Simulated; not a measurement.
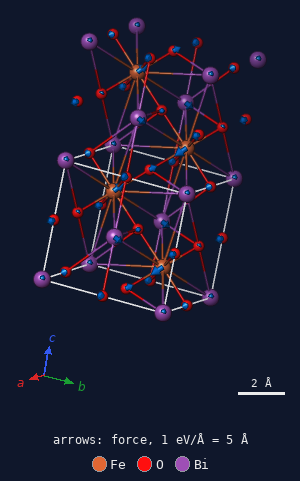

Starting geometry of crystalline FeBiO$_{3}$ (set up in R-3m) with the computed forces as blue arrows. The picture is a ball-and-stick view of the reduced cell, repeated 1 × 1 × 2 with one cell outlined, seen slightly off an axis. Lengths and directions refer to the drawn axes.

The start goes back to a measured structure.

Level of theory: DFT, PAW plane waves, PBE. (plane-wave cutoff 420 eV; k-point mesh 4 × 4 × 4; occupations fermi dirac; smearing width 0.05 eV; collinear spin; cell and atoms relaxed; at most 40 steps)

Is this structure relaxed? If not, where do the atoms go?

It isn't relaxed: the largest force vector, on a Fe atom, is 0.14 eV/Å. The final displacements have little in common with the starting forces (cosine between the two patterns 0.16). The atom that moves furthest relative to the cell is a Bi atom (0.48 Å along [−2 1 −1]). By element the largest moves are Bi 0.48 Å, O 0.46 Å, Fe 0.10 Å. The drawn cell changes as follows: a = b 5.650 → 5.693 Å (+0.8 %), c 5.689 → 5.620 Å (−1.2 %), β 119.8° → 119.6°, γ 120.0° → 120.8°; the volume changes by −0.7 %. Among the contacts that change: Bi–O 2.837 → 3.490 Å, Bi–O 2.853 → 2.302 Å, Bi–O 2.822 → 2.302 Å, Bi–O 2.831 → 3.289 Å. Bond angles that change, for instance: Fe–O–Fe 179.8° → 151.9°, Fe–O–Fe 179.5° → 151.9°, Fe–Bi–Fe 109.0° → 114.6°. The space group (tolerance 0.01 Å) goes from P1 (No. 1) to R3c (No. 161). After 12 accepted moves (15 points after the start) the energy has fallen by 236 meV per atom. Largest force component: 0.13 eV/Å at the start, 0.00089 eV/Å at the end. The pressure goes from −9.13 to 0.01 GPa. The line search rejected the trial step at point 9 of the run, counted from 0. At 2 points the geometry stayed and the basis and grid were re-selected for the new cell (energy shift of 0.2 meV per atom at most each time). The program noted that the start was displaced slightly to test its symmetry, and that the starting moments weren't kept. Cost: 11 min on 2 threads of Arm Neoverse V2 (shared host), peak memory 0.72 GiB.
